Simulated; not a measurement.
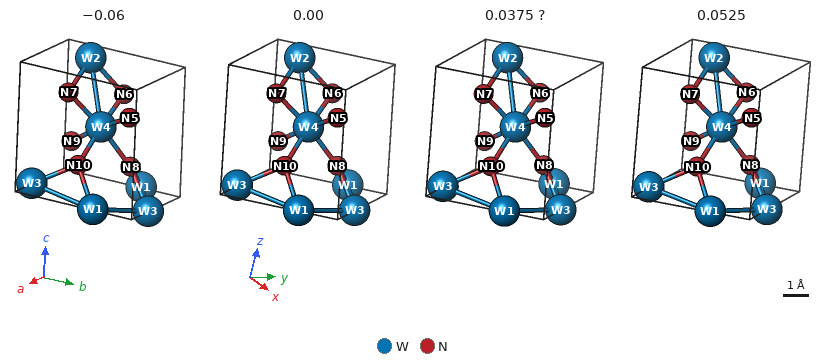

A scan of solid W2N3 (Cm): the cell is strained in shear in the yz plane, with the atoms kept at their fractional coordinates. x, y and z are the Cartesian axes of the input. A ball-and-stick model of the cell of the calculation, seen slightly off an axis.

These are results of an electronic-structure code, DFT PBEsol, scalar-relativistic, plane waves, PAW, not measurements. Settings: plane-wave cutoff 420 eV; k-point mesh 10 × 10 × 8; occupations gaussian; smearing width 0.15 eV; no spin polarisation. Energies (free energies at the smearing named) are counted from the relaxed crystal.

```tsv
engineering shear strain	E − E(ref) (meV/atom)
−0.0600	31.0
−0.0300	7.7
0.0000	0.0
0.0150	1.9
0.0375	?
0.0450	17.4
0.0525	23.7
```

One row is withheld. What is its energy?

A straight line between the two neighbours gives 13.5 meV/atom. A cubic through the four nearest rows (0.0000, 0.0150, 0.0450, 0.0525) gives, with Lagrange weights, (−0.0714)(0.0) + (0.2500)(1.9) + (1.2500)(17.4) + (−0.4286)(23.7) = 12.1 meV/atom. The calculation gives 12.1 meV/atom, so the cubic is right to the digits shown and the straight line 1.4 meV/atom too high, as the curve bends upwards here.

The whole profile:

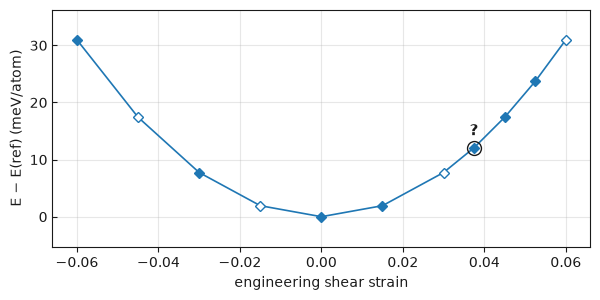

Run times: 7 of the runs behind this (PBEsol single point; inputs of 10 atoms) took 87 s to 1.8 min of wall time each (median 1.8 min), on 2 threads of Intel Xeon Platinum 8259CL (Skylake/Cascade Lake). Launch command: `dft run input.yaml --threads 2 --pin off --max-ram 5120MiB --backend cpu --events-out ev --progress --plain --runs-dir out`. The hosts were shared with other jobs. The program was a development build.
